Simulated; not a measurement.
# RuSi: one change and its effect

System: RuSi (P4/mmm, 2 atoms in the cell).
Method of run A: DFT LDA, scalar-relativistic, plane waves, PAW, no spin polarisation.

The structure derives from a Materials Project entry. Text and figures count atoms from 1; the logs count them from 0 in places.

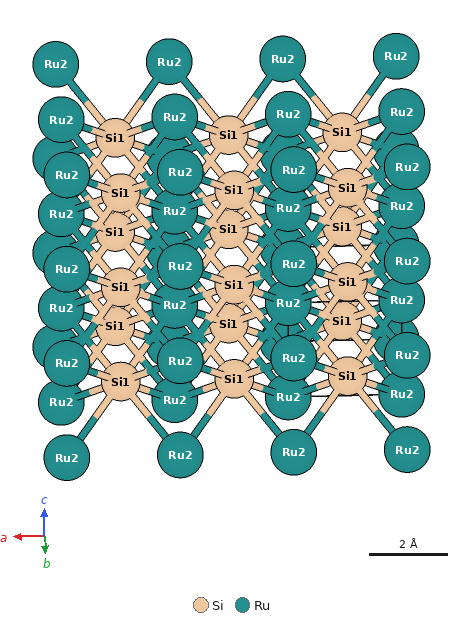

Fig. 1: The structure (ball-and-stick view of the cell of the calculation, repeated 3 × 2 × 3, seen at an oblique angle; atoms are numbered from 1 in the order of the input).

Input, run A:
```yaml
crystal:
  lattice:
    - [2.91612407, 0.0, 0.0]
    - [0.0, 2.91612407, 0.0]
    - [0.0, 0.0, 2.7703178665]
  atoms:
    - { symbol: Si, position: [0.5, 0.5, 0.5] }
    - { symbol: Ru, position: [0.0, 0.0, 0.0] }
basis:
  ecutwfc: 420
kpoints:
  mp_grid: { grid: [16, 16, 16] }
hamiltonian:
  xc: lda
scf:
  occupations: { method: gaussian, width: 0.15 }
output:
  forces: true
  stress: true
  eigenvalues: true
```

Hardware: 1 thread of an x86-64 CPU, shared host.

Output, shortened to warnings, some set-up lines, iterations and results (run A):
```
Basis set: ecut = 420 eV, 461 PW (Γ)
Symmetry: 16 space group operations
k-points: 405 of 4096
Initial density: superposition of atomic densities (neutral atoms: chi_scale 0, normalization atom), corrected by the library's trained network
[...]
SCF iter   1: F=—  HF=-6368.286149 eV  |F-HF|=—  |Δ(HF+E_count)|=         —  Δρ=1.18e-2  dr2=3.71e-2  ethr=1.77e-3  ⟨swp⟩=5.1  Hψ=31164  notcnv=0
SCF iter   2: F=—  HF=-6368.281281 eV  |F-HF|=—  |Δ(HF+E_count)|=   4.87e-3  Δρ=7.33e-3  dr2=1.62e-2  ethr=1.86e-4  ⟨swp⟩=1.0  Hψ=8910  notcnv=0
SCF iter   3: F=—  HF=-6368.277702 eV  |F-HF|=—  |Δ(HF+E_count)|=   3.58e-3  Δρ=6.53e-4  dr2=4.07e-5  ethr=8.11e-5  ⟨swp⟩=2.5  Hψ=8404  notcnv=0
SCF iter   4: F=—  HF=-6368.277681 eV  |F-HF|=—  |Δ(HF+E_count)|=   2.10e-5  Δρ=1.95e-4  dr2=6.45e-6  ethr=2.04e-7  ⟨swp⟩=2.0  Hψ=9146  notcnv=0
SCF iter   5: F=-6368.277679 eV  HF=-6368.277679 eV  |F-HF|=4.98e-9  |Δ(HF+E_count)|=   1.34e-6  Δρ=1.49e-5  dr2=1.25e-8  ethr=3.22e-8  ⟨swp⟩=2.9  Hψ=9462  notcnv=0
SCF iter   6: F=-6368.277679 eV  HF=-6368.277679 eV  |F-HF|=5.61e-10  |Δ(HF+E_count)|=   2.16e-9  Δρ=4.02e-6  dr2=9.69e-10  ethr=6.23e-11  ⟨swp⟩=1.7  Hψ=17990  notcnv=0
SCF 1 converged in 6 iterations: F = -6368.277679 eV  dr2 = 9.69e-10
SCF converged after 6 iterations
Free energy (F): -6368.277679 eV
Harris-Foulkes:  -6368.277679 eV  (|F-HF|=5.61e-10)
Internal energy: -6368.274477 eV  (E = F + TS)
E sigma→0 (E₀):  -6368.276078 eV
Entropy (-TS):   -0.003202 eV (-1.601 meV/atom)
Fermi energy:    20.746172 eV
--- Per-component energies (eV) ---
  E_band       = -49.999962
  E_kinetic    = 567.412901
  E_local      = -1606.702621  (includes V_loc(G=0)·N_el)
  E_nonlocal   = 375.494517
  E_hartree    = 567.588361
  E_xc         = -249.233947
  E_vxc        = -292.487124  (∫ρ·V_xc dr)
  E_paw        = -3828.394849  (= ΣΔE_a)
  E_vpaw       = -228.894887  (= ΣTr[D̂ρ^β])
  E_aug_tail   = -0.000232  (compensation charges beyond the density's cutoff)
  E_ewald      = -2195.094622
  E_core_change = 0.656016  (= ΣΔE_core)
  E_smearing   = -0.003202  (= −TS)
  E_closure    = 0.000000  (closes the sum)
  Σ components = -6368.277679   (vs F -6368.277679, Δ=0.00e0)
--- Forces (eV/Å), atoms counted from 1 ---
  atom   1  Si     0.00000000     0.00000000     0.00000000
  atom   2  Ru    -0.00000000    -0.00000000     0.00000000
  max |Σ_I F_I| component: 1.26e-30 eV/Å
--- Stress (GPa, compression-positive) ---
        1.453469       0.000000       0.000000
        0.000000       1.453469       0.000000
        0.000000       0.000000      24.473654
  P = ⅓ Tr σ = 9.1269 GPa (91.269 kbar)
```

Run B used a changed input.

The two runs side by side:

| quantity | run A | run B |
| --- | --- | --- |
| outcome | converged | converged |
| free energy per atom (eV) | −3184.1388 | −3184.1021 |
| energy per atom, smearing taken to zero (eV) | −3184.1380 | −3184.1011 |
| gap on the mesh (eV) | 0.00 | 0.00 |
| pressure (GPa) | 9.13 | −17.12 |
| volume per atom (Å³) | 11.78 | 13.02 |
| largest force (eV/Å) | 0.000 | 0.000 |
| SCF iterations | 6 | 6 |
| irreducible k-points | 405 | 405 |
| plane waves at Γ | 461 | 503 |
| wall time (shared host) | 3.8 s | 5.8 s |

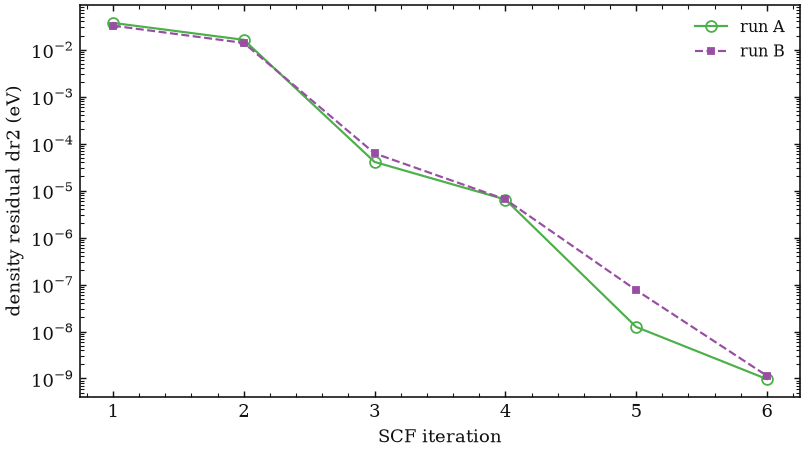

Fig. 2: Convergence of the two runs: density residual dr2 against the SCF iteration. Run A takes 6 iterations in all, and run B takes 6.

What was changed in the input?

The change (lines with − go, lines with + come):
```diff
-    - [0.0, 0.0, 2.7703178665]
+    - [0.0, 0.0, 3.0619302735]
```

With the same functional and potentials, run B lies 36.7 meV per atom higher. The pressure goes from 9.13 to −17.12 GPa. The volume per atom goes from 11.78 to 13.02 Å³. The number of SCF iterations is the same. The plane waves at Γ go from 461 to 503.

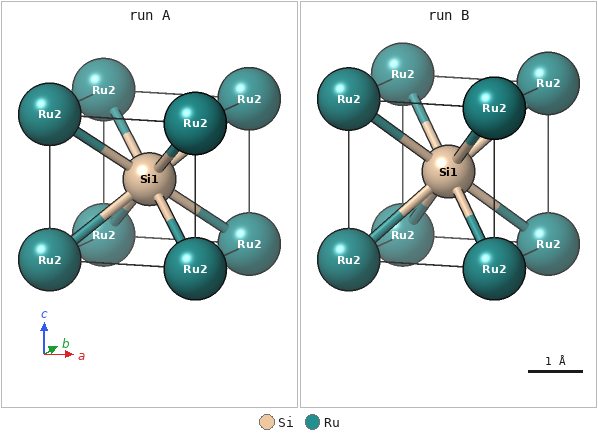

Fig. 3: The two input geometries at one scale (ball-and-stick view of the cell of the calculation, seen slightly off an axis). The atoms keep their places relative to the cell (all moves are under 0.005 Å). Cell: a = b stay at 2.916 Å, c 2.770 → 3.062 Å (+10.5 %). Volume +10.5 %. Among the contacts that change: Si1–Ru2 2.484 → 2.568 Å.

Output, shortened to warnings, some set-up lines, iterations and results (run B):
```
Basis set: ecut = 420 eV, 503 PW (Γ)
Symmetry: 16 space group operations
k-points: 405 of 4096
Initial density: superposition of atomic densities (neutral atoms: chi_scale 0, normalization atom), corrected by the library's trained network
[...]
SCF iter   1: F=—  HF=-6368.211001 eV  |F-HF|=—  |Δ(HF+E_count)|=         —  Δρ=1.07e-2  dr2=3.24e-2  ethr=1.77e-3  ⟨swp⟩=5.0  Hψ=30508  notcnv=0
SCF iter   2: F=—  HF=-6368.207153 eV  |F-HF|=—  |Δ(HF+E_count)|=   3.85e-3  Δρ=6.44e-3  dr2=1.39e-2  ethr=1.62e-4  ⟨swp⟩=1.0  Hψ=8915  notcnv=0
SCF iter   3: F=—  HF=-6368.204275 eV  |F-HF|=—  |Δ(HF+E_count)|=   2.88e-3  Δρ=6.35e-4  dr2=6.20e-5  ethr=6.94e-5  ⟨swp⟩=2.1  Hψ=8620  notcnv=0
SCF iter   4: F=—  HF=-6368.204264 eV  |F-HF|=—  |Δ(HF+E_count)|=   1.08e-5  Δρ=1.99e-4  dr2=6.49e-6  ethr=3.10e-7  ⟨swp⟩=2.1  Hψ=9036  notcnv=0
SCF iter   5: F=-6368.204263 eV  HF=-6368.204263 eV  |F-HF|=3.66e-8  |Δ(HF+E_count)|=   1.01e-6  Δρ=2.64e-5  dr2=7.60e-8  ethr=3.24e-8  ⟨swp⟩=3.0  Hψ=9615  notcnv=0
SCF iter   6: F=-6368.204263 eV  HF=-6368.204263 eV  |F-HF|=3.02e-10  |Δ(HF+E_count)|=   9.00e-9  Δρ=4.78e-6  dr2=1.14e-9  ethr=3.80e-10  ⟨swp⟩=2.3  Hψ=21374  notcnv=0
SCF 1 converged in 6 iterations: F = -6368.204263 eV  dr2 = 1.14e-9
SCF converged after 6 iterations
Free energy (F): -6368.204263 eV
Harris-Foulkes:  -6368.204263 eV  (|F-HF|=3.02e-10)
Internal energy: -6368.200066 eV  (E = F + TS)
E sigma→0 (E₀):  -6368.202165 eV
Entropy (-TS):   -0.004197 eV (-2.099 meV/atom)
Fermi energy:    18.285537 eV
--- Per-component energies (eV) ---
  E_band       = -89.882787
  E_kinetic    = 560.377779
  E_local      = -1704.997948  (includes V_loc(G=0)·N_el)
  E_nonlocal   = 374.560389
  E_hartree    = 598.700704
  E_xc         = -246.450873
  E_vxc        = -288.885782  (∫ρ·V_xc dr)
  E_paw        = -3827.862797  (= ΣΔE_a)
  E_vpaw       = -228.338243  (= ΣTr[D̂ρ^β])
  E_aug_tail   = -0.000235  (compensation charges beyond the density's cutoff)
  E_ewald      = -2123.183101
  E_core_change = 0.656016  (= ΣΔE_core)
  E_smearing   = -0.004197  (= −TS)
  E_closure    = 0.000000  (closes the sum)
  Σ components = -6368.204263   (vs F -6368.204263, Δ=0.00e0)
--- Forces (eV/Å), atoms counted from 1 ---
  atom   1  Si     0.00000000    -0.00000000     0.00000000
  atom   2  Ru    -0.00000000    -0.00000000     0.00000000
  max |Σ_I F_I| component: 8.87e-31 eV/Å
--- Stress (GPa, compression-positive) ---
      -11.999905       0.000000       0.000000
        0.000000     -11.999905       0.000000
        0.000000       0.000000     -27.348715
  P = ⅓ Tr σ = -17.1162 GPa (-171.162 kbar)
```
